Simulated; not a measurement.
# K2Au3: from the listed structure to its properties

The task, for K2Au3: relax cell and atoms, compute bands, density of states and charges and compare with the cell as listed.

Program: an electronic-structure code. Level of theory: DFT PBE, scalar-relativistic, plane waves, PAW. These are calculated values, not measurements.

## 1. Starting point

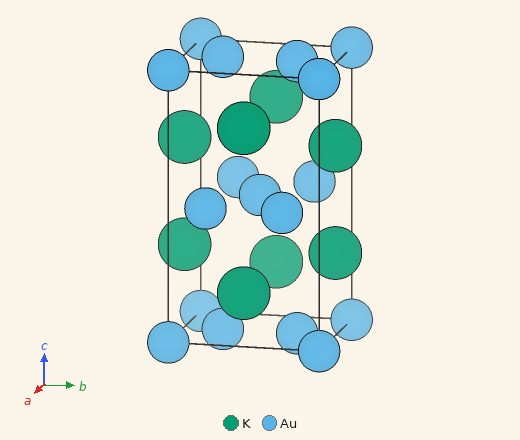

The starting structure, seen slightly off an axis (potassium teal, gold blue). Atoms on the faces are drawn again on the opposite ones. The cell drawn here is the conventional one.

Structure file:

```
K Au
1.0
    -2.43750    2.77270    5.00200
     2.43750   -2.77270    5.00200
     2.43750    2.77270   -5.00200
K Au
2 3
Direct
  0.69700 0.19700 0.50000
  0.30300 0.80300 0.50000
  0.00000 0.00000 0.00000
  0.25360 0.50000 0.75360
  0.74640 0.50000 0.24640
```

The structure comes from the Crystallography Open Database.

## 2. Quick check of gap, pressure and forces

The input, input.yaml:

```yaml
crystal:
  lattice:
    - [-2.4375, 2.7727, 5.002]
    - [2.4375, -2.7727, 5.002]
    - [2.4375, 2.7727, -5.002]
  atoms:
    - { symbol: K, position: [0.697, 0.197, 0.5] }
    - { symbol: K, position: [0.303, 0.803, 0.5] }
    - { symbol: Au, position: [0.0, 0.0, 0.0] }
    - { symbol: Au, position: [0.2536, 0.5, 0.7536] }
    - { symbol: Au, position: [0.7464, 0.5, 0.2464] }
basis:
  ecutwfc: 420
kpoints:
  mp_grid: { grid: [6, 6, 6] }
hamiltonian:
  xc: pbe
scf:
  occupations: { method: gaussian, width: 0.1 }
output:
  forces: true
  stress: true
  eigenvalues: true
```

Command:

```console
$ dft run input.yaml --threads 1 --pin off --max-ram 2560MiB --backend cpu --events-out ev --progress --plain --runs-dir out
```

Output, cut to the lines that bear on the results:

```text
[...]
SCF converged after 6 iterations
Free energy (F): -42525.250129 eV
[...]
E sigma→0 (E₀):  -42525.246864 eV
Entropy (-TS):   -0.006529 eV (-1.306 meV/atom)
Fermi energy:    9.991798 eV
[...]
--- Forces (eV/Å), atoms counted from 1 ---
  atom   1  K     -0.00000000     0.00000000    -0.02917473
  atom   2  K      0.00000000     0.00000000     0.02917473
  atom   3  Au     0.00000000     0.00000000     0.00000000
  atom   4  Au     0.00000000     0.10846628    -0.00000000
  atom   5  Au    -0.00000000    -0.10846628     0.00000000
[...]
--- Stress (GPa, compression-positive) ---
        1.732715      -0.000000      -0.000000
       -0.000000       1.682370       0.000000
       -0.000000       0.000000       1.282077
  P = ⅓ Tr σ = 1.5657 GPa (15.657 kbar)
--- Band table (eV; the first three rows and the last of 46) ---
[...]
```

It took 13 s on 1 thread of Arm Neoverse V1, shared host; peak memory 0.51 GiB.

Read-out: pressure 1.6 GPa, largest force 0.11 eV/Å, gap on this mesh none (metal). The gap decides the next run's mesh: 10×10×10 points.

(Part 1 of 4 ends here.)
